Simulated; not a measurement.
## Electronic structure of Ti₇O₁₆ (cell charge −1, with a compensating background) (cell with a defect) in real space

```
CELL_PARAMETERS angstrom
-4.59000 -4.59000 0.00000
4.59000 -4.59000 0.00000
0.00000 0.00000 5.92000
ATOMIC_POSITIONS crystal
Ti 0.49797 0.49668 0.01381
Ti 0.98240 0.50058 0.25032
O 0.19086 0.49970 0.01000
O 0.98765 0.19736 0.25042
O 0.80410 0.49971 0.99542
O 0.98772 0.80320 0.24958
Ti 0.49925 0.50355 0.48419
Ti 0.01124 0.50030 0.75059
O 0.19125 0.50053 0.49681
O 0.00624 0.20034 0.75494
O 0.80482 0.50060 0.50963
O 0.00609 0.80024 0.75589
Ti 0.03314 0.00107 0.00491
O 0.72313 0.00001 0.94081
O 0.50430 0.68952 0.25146
O 0.30472 0.00055 0.99421
O 0.50412 0.31084 0.25332
Ti 0.00060 0.00014 0.49390
Ti 0.47785 0.99982 0.73265
O 0.71131 0.99917 0.54164
O 0.49155 0.69756 0.75468
O 0.28399 0.99939 0.50910
O 0.49199 0.30188 0.75442
```

The SCF solution may not be the lowest one; PAW files of the earlier set (soft_1); spin-polarised.

The calculation used an electronic-structure code, DFT PBE, scalar-relativistic, plane waves, PAW.

The density is the valence pseudo-density of a PAW calculation; it isn't the true density close to the nuclei.

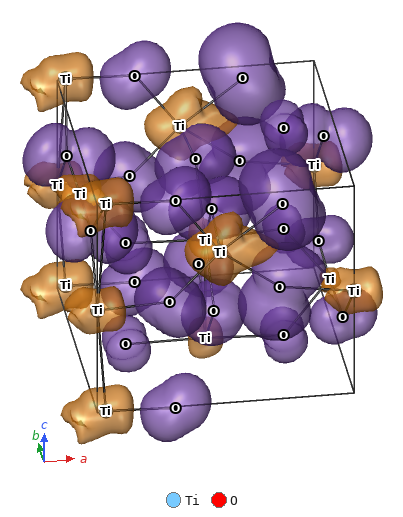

Figure 1. Isosurfaces of the magnetisation density (up minus down) at +0.008 (orange) and −0.008 e/Å³ (purple), seen at an oblique angle. Sticks mark near contacts.

**Which atoms carry the moments, and with what signs?**

The largest spin moments sit on O: −0.4 μB and −0.9 μB in one cell of 23 atoms, with smaller moments on other sites: O (up to −0.20 μB): parallel main moments (a ferromagnetic arrangement) in this solution. The cell of the calculation (23 atoms) carries 2.7 μB of net spin moment.

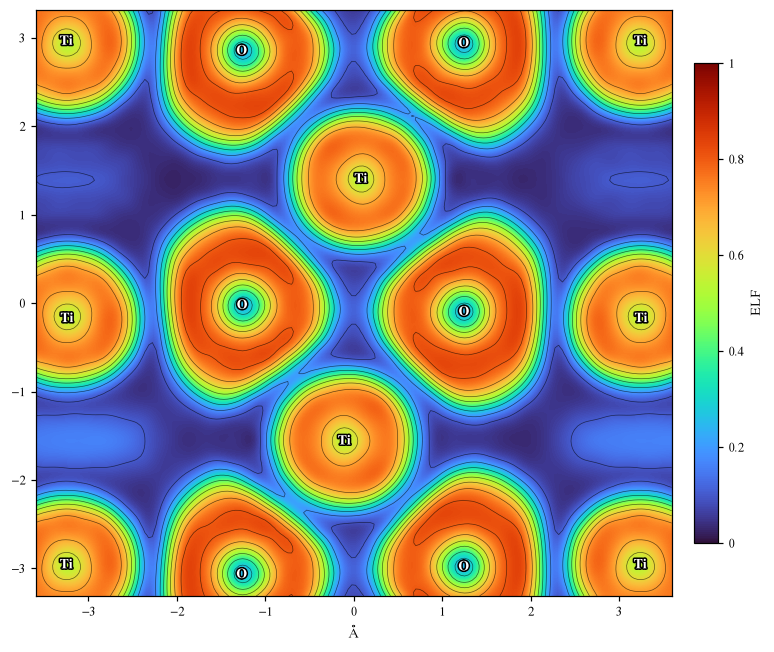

Figure 2. ELF on the (010) plane of the calculation cell.

**What does the map show?**

The section cuts through Ti and O sites. Ti–Ti (2.79 Å): the ELF is about 0.15 at the midpoint: no localised pair shows between them. Ti–O (1.90 Å): the ELF peaks at about 0.80 in the valence shell of O, 0.6 Å from its nucleus, and is about 0.25 at the midpoint; no localised pair shows between them. Ti–O (1.93 Å): the ELF peaks at about 0.80 in the valence shell of O, 0.6 Å from its nucleus, and is about 0.20 at the midpoint: no shared electron pair shows on this line. Ti–O (1.99 Å): the ELF peaks at about 0.85 in the valence shell of O, 0.6 Å from its nucleus, and is about 0.20 at the midpoint; no shared electron pair shows on this line. The features right at Ti lie inside the PAW spheres, where the map follows smoothed inner orbitals and isn't to be read closely.

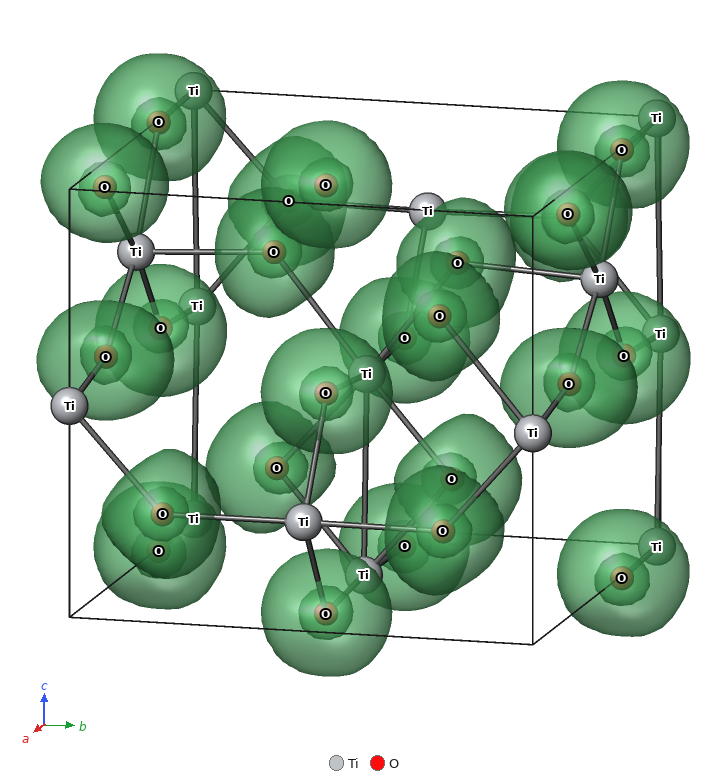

Figure 3. Isosurface of the ELF at 0.7 (green), seen slightly off an axis. Only the valence region is drawn (cores and ρ < 0.01 e/Å³ removed). Sticks mark near contacts.

**Where are the electrons localised?**

At this value the surface marks out 16 regions wrapped around O (the valence shell of each), counted in one cell of 23 atoms. Any copies at cell faces, edges or corners count once. Profiles from the grid: Ti–O (1.76 Å): the ELF peaks at about 0.80 in the valence shell of O, 0.5 Å from its nucleus, and is about 0.25 at the midpoint: no localised pair shows between them.

Cost: the PBE relaxation behind this (23 atoms in its input) took 3.9 min (wall time) on 4 threads of Arm Neoverse V2, with a peak memory of 1.1 GiB. The command was `dft run input.yaml --threads 4 --pin off --max-ram 10240MiB --backend cpu --events-out ev --progress --plain --runs-dir out`. The host was shared, so the time is rough. The program was a development build.
